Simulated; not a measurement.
A series of calculations on BeS and related structures

Part 1: Relaxation

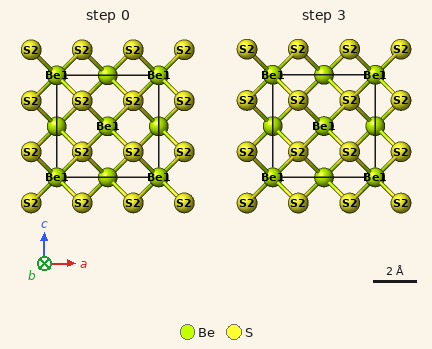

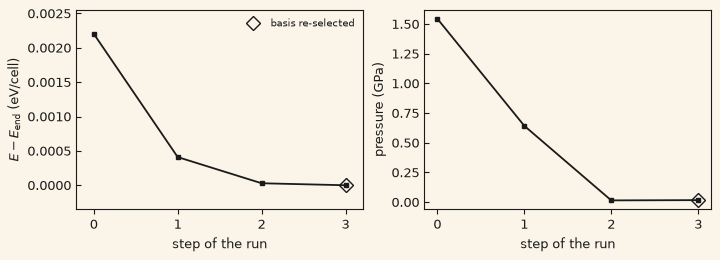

First and last geometry of a relaxation of solid BeS (set up in F-43m), with the history of the run. The picture is a ball-and-stick view of the conventional cell (4 times the calculation's cell), seen along the b axis. Lengths and directions refer to the drawn axes.

Theory: DFT PBE, scalar-relativistic, plane waves, PAW.

The input:
```yaml
crystal:
  lattice:
    - [0.0, 2.425, 2.425]
    - [2.425, 0.0, 2.425]
    - [2.425, 2.425, 0.0]
  atoms:
    - { symbol: Be, position: [0.0, 0.0, 0.0] }
    - { symbol: S, position: [0.75, 0.75, 0.75] }
basis:
  ecutwfc: 420
kpoints:
  mp_grid: { grid: [8, 8, 8] }
hamiltonian:
  xc: pbe
scf:
  occupations: { method: gaussian, width: 0.02 }
output:
  forces: true
  stress: true
  eigenvalues: true
  write_density: true
  write_potential: true
  elf: true
  volumetric_format: npy
relax:
  adjacent_minimum: "off"
  f_tol: 0.005
  max_steps: 80
  cell: { stress_tol: 0.05 }
```

Launched with:
```bash
dft run input.yaml --threads 4 --pin off --max-ram 9216MiB --backend cpu --events-out ev --progress --plain --runs-dir out
```

**What do the curves and the structures tell?**

It converged. The energy falls by 2.2 meV per cell of the calculation in 2 accepted moves (3 points after the start). All forces vanish by symmetry, so only the cell relaxes. Pressure: 1.55 GPa at the start and 0.02 GPa at the end. At 1 point the geometry stayed and the basis and grid were re-selected for the new cell (energy shift of less than 0.05 meV per cell of the calculation at most each time). The atoms keep their places relative to the cell (all moves are under 0.005 Å). The volume changes by +1.6 %, with a = b = c 4.850 → 4.876 Å (+0.5 %). Some distances before and after: Be1–S2 2.100 → 2.111 Å. The space group stays F-43m (No. 216).

Part 2: Relaxation

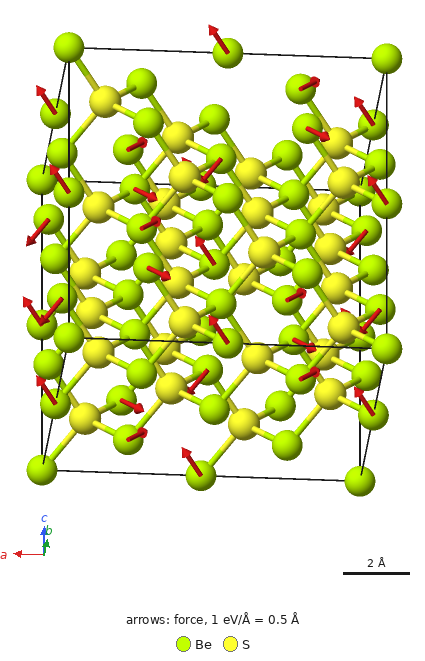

Starting geometry of a defect cell of composition Be8S7 (cell charge +2) with the computed forces as red arrows. Style: ball-and-stick. Shown: the conventional cell (4 times the calculation's cell) (origin shifted), from a free direction. Lengths and directions refer to the drawn axes.

Case: S vacancy, atoms relaxed.

Computed with DFT PBE, scalar-relativistic, plane waves, PAW. (plane-wave cutoff 420 eV; k-point mesh 4 × 4 × 4; occupations gaussian; smearing width 0.05 eV; no spin polarisation; atoms relaxed in a fixed cell; force threshold 0.02 eV/Å; at most 50 steps)

**What follows when this structure is relaxed?**

It isn't relaxed: the largest force vector, on Be atoms, is 2.24 eV/Å. The atoms end up moving mostly along the starting forces (cosine between the two patterns 1.00). After 4 accepted moves (5 points after the start) the energy has fallen by 2.138 eV per cell of the calculation. The largest force component goes from 1.3 to 0.00072 eV/Å. 1 step only repeated the SCF at the same geometry. The largest moves, 0.38 Å, are those of Be atoms. By element the largest moves are Be 0.38 Å, S 0.03 Å. The cell stays as it was. Some distances before and after: Be–S 2.111 → 2.039 Å, Be–S 2.111 → 2.116 Å. Bond angles that change, for instance: Be–S–Be 109.5° → 87.7°, S–Be–S 109.5° → 117.8°, Be–S–Be 109.5° → 114.1°.

Limits of the set-up: the periodic images lie only 6.9 Å apart, so the values are limited by the cell's size; the cell is charged, on a uniform background, and energies carry no finite-size correction.

Part 3: Path

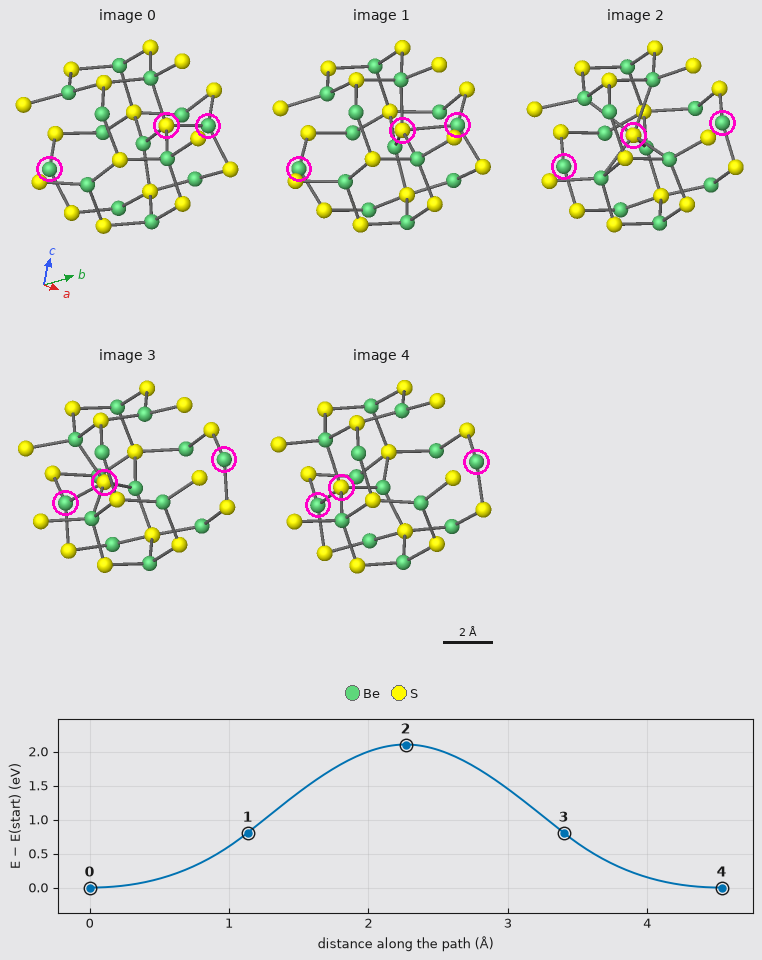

NEB run on a defect cell of composition Be₈S₇ (cell charge +2) with an S vacancy (15 atoms in the cell). Images are numbered from 0 (start) to 4 (end). The picture is a ball-and-stick view of the atoms within 4.7 Å of the middle of the path, seen slightly off an axis. The atoms that move most are ringed. Bonds to atoms that aren't drawn are left out.

The calculation used an electronic-structure code, DFT PBE, scalar-relativistic, plane waves, PAW. Run with plane-wave cutoff 420 eV; k-point mesh 4 × 4 × 4; Gaussian smearing 0.05 eV; 3 movable images; no climbing image; force threshold 0.05 eV/Å; iteration limit 60.

Question: What happens along the path, and what is the barrier?

Answer: An S atom travels furthest, 3.45 Å from end to end, along −b, on a path that bends up to 0.19 Å away from the straight line. At the highest image its nearest neighbour (Be) is 2.02 Å away, against 2.04 Å at the start, and the surrounding atoms stand up to 0.36 Å off the mean of their end positions. The two ends have the same energy, and the highest point, image 2, lies 2.10 eV above the start. The band converged in 8 iterations. The largest component of the band force went from 18 to 0.042 eV/Å. No image climbed, so unless symmetry puts the highest image on the saddle point, the true maximum along this path can be higher.

Limits of the set-up: the periodic images lie only 6.9 Å apart, so the values are limited by the cell's size; the cell is charged, on a uniform background, and energies carry no finite-size correction.

Wall time of the runs: PBE cell relaxation (2 atoms), 1.3 s; PBE relaxation (15 atoms), 12 s; PBE path search (15 atoms), 3.8 min. They ran on 4 threads of Arm Neoverse V1. This isn't a like-for-like benchmark. The hosts were shared, and the program was a development build.
